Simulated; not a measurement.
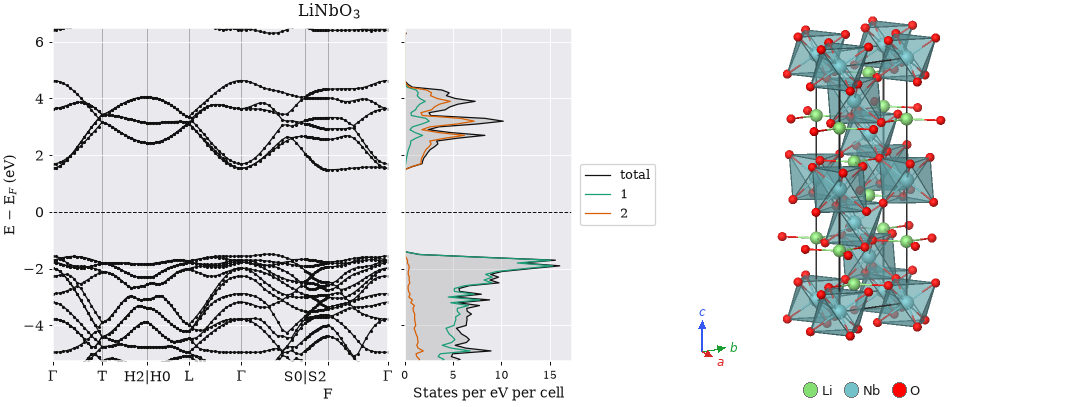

Band structure and density of states, beside the structure. Energies are counted from the Fermi level. The partial curves are projected on Löwdin-orthogonalised atomic shells.

Structure: LiNbO3, space group R-3c, 10 atoms in the cell.

DFT r2SCAN, scalar-relativistic, plane waves, PAW, no spin polarisation, 6×6×6 k mesh, 500 eV cutoff, Gaussian smearing of 0.02 eV.

Assign each number in the legend. The candidates: Nb, O.

Answer. 1 is O; 2 is Nb.

Metal, semiconductor or insulator, and what is the gap?

Answer. A semiconductor. The gap along this path is 2.98 eV and indirect, from the valence-band top between Γ and S0 to the conduction-band bottom at F; the smallest direct gap is 3.09 eV, at Γ.

Timing: a run of the r2SCAN single point behind this took 97 s of wall time on 2 threads of Intel Xeon Platinum 8259CL (Skylake/Cascade Lake). Shared host; development build.
